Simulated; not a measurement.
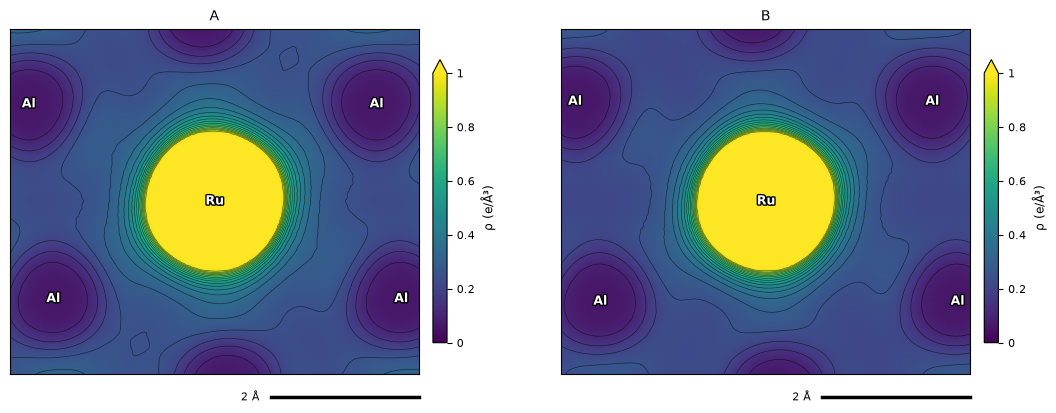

Al2Ru. The valence charge density (pseudo) of two cells that differ in size, on the (11̄0) plane of each (indices in the axes of the calculation cell), at one length scale and on one colour scale: B has 14.3 Å³ an atom and A 13.2.

Level of theory: Kohn-Sham DFT of a periodic cell, LDA, built-in PAW.

In a PAW calculation such maps are meaningful between the atoms, not at the nuclei.

The larger cell:

```cif
data_structure
_symmetry_space_group_name_H-M 'P 1'
_symmetry_Int_Tables_number 1
_cell_length_a 4.8265
_cell_length_b 4.8265
_cell_length_c 4.8265
_cell_angle_alpha 141.758
_cell_angle_beta 141.758
_cell_angle_gamma 55.193
_cell_volume 42.76
loop_
_atom_site_label
_atom_site_type_symbol
_atom_site_fract_x
_atom_site_fract_y
_atom_site_fract_z
_atom_site_occupancy
Ru1 Ru 0.00000 0.00000 0.00000 1
Al1 Al 0.34080 0.34080 0.00000 1
Al2 Al 0.65920 0.65920 0.00000 1
```

The smaller cell: a = 4.699 Å, b = 4.699 Å, c = 4.699 Å, α = 141.76°, β = 141.76°, γ = 55.19°.

What changes from the larger cell to the smaller?

From the larger cell to the smaller, the shortest Al–Ru contact goes from 2.62 to 2.55 Å, and the density at its midpoint from 0.36 to 0.4 e/Å³; Al–Al goes from 2.72 to 2.65 Å, and the density at its midpoint from 0.21 to 0.23 e/Å³; the pressure goes from −11 to 3.1 GPa.

Timing: of two timed runs behind this (LDA single point; inputs of 3 atoms), the shorter needed 3.3 s of wall time and the longer 3.5 s, on 2 threads of Arm Neoverse V2. Launch command: `dft run input.yaml --threads 2 --pin off --max-ram 5632MiB --backend cpu --events-out ev --progress --plain --runs-dir out`. The hosts were shared, so the times are rough. The program was a development build.
